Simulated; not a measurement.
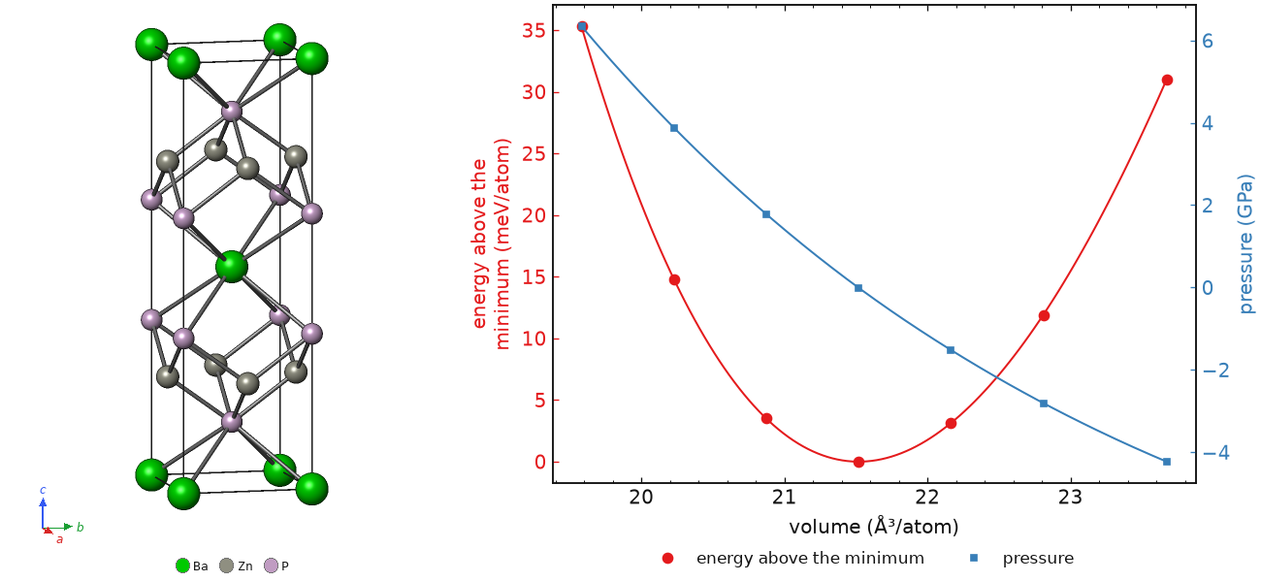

The picture above shows the energy above the minimum and pressure against volume for BaZn₂P₂, space group I4/mmm (No. 139). The conventional cell is drawn beside the plot.

Structure:
```
Ba Zn P
1.0
    -2.01443    2.01443    6.62889
     2.01443   -2.01443    6.62889
     2.01443    2.01443   -6.62889
Ba Zn P
1 2 2
Cartesian
  0.0000 0.0000 0.0000
  0.0000 2.0144 3.3144
  2.0144 0.0000 3.3144
  0.0000 0.0000 4.7784
  0.0000 0.0000 8.4793
```

Method: third-order Birch-Murnaghan fit to density functional energies at scaled volumes of the given relaxed cell, shape and atoms relaxed at each volume (as far as symmetry leaves them free); energies count from the fitted minimum; plane waves with PAW datasets, Γ-centred k mesh. Level: PBE, no spin polarisation.

- wave cutoff: 420 eV
- k mesh: 12×12×12
- occupations: Gaussian
- smearing width: 0.1 eV

How stiff is the solid, and where is its volume at rest?

Answer. A third-order Birch–Murnaghan fit gives V0 = 21.52 Å³/atom, B0 = 54.8 GPa and B′ = 4.4.

How does the pressure vary with volume?

Answer. It falls from 6.34 GPa at volume 19.583 Å³/atom to −4.23 GPa at 23.672 Å³/atom, and changes sign near 21.52 Å³/atom.

Keep in mind: a crossing between the sampled k points may be missed; the gap is small or closes, and spin-orbit coupling could change it.

Wall times with 5 atoms in the input, where recorded: PBE fixed-volume relaxation (6 runs), 1.9 to 2.5 min each; PBE cell relaxation, 3.1 min. They ran on one thread of Intel Xeon Platinum 8259CL (Skylake/Cascade Lake). The times give a sense of scale, and aren't a controlled comparison. The hosts were shared, and the program was a development build.
